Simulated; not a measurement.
```
W
1.0
     3.40129    0.00000   -3.40129
    -3.40129    3.40129    0.00000
     1.39470    1.39470    1.39470
W
3
Direct
  0.00000 0.00000 0.00000
  0.66667 0.33333 0.33333
  0.33333 0.66667 0.66667
```

Space group R-3m; computed pressure about 11 GPa in this cell; PAW files of the earlier set (soft_1).

Theory: DFT PBE, scalar-relativistic, plane waves, PAW.

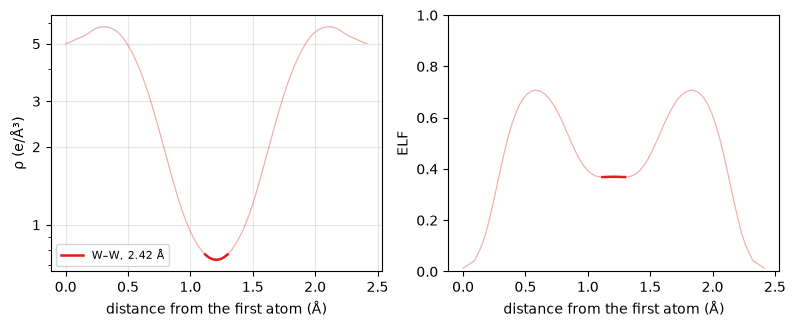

W. Valence electron density and electron localisation function along straight lines between neighbouring atoms. Thin, pale parts lie inside the atomic spheres.

Core electrons are frozen (PAW), and the valence fields are smoothed inside the atomic spheres.

What can be read from the curves?

Answer. W–W (2.42 Å): ρ at the midpoint is about 0.73 e/Å³; the ELF is about 0.35 at the midpoint.

Run time: the PBE single point behind this took 12 s of wall time on one thread of Arm Neoverse V2, with a peak memory of 0.43 GiB. The host was shared with other jobs. The program was a development build.
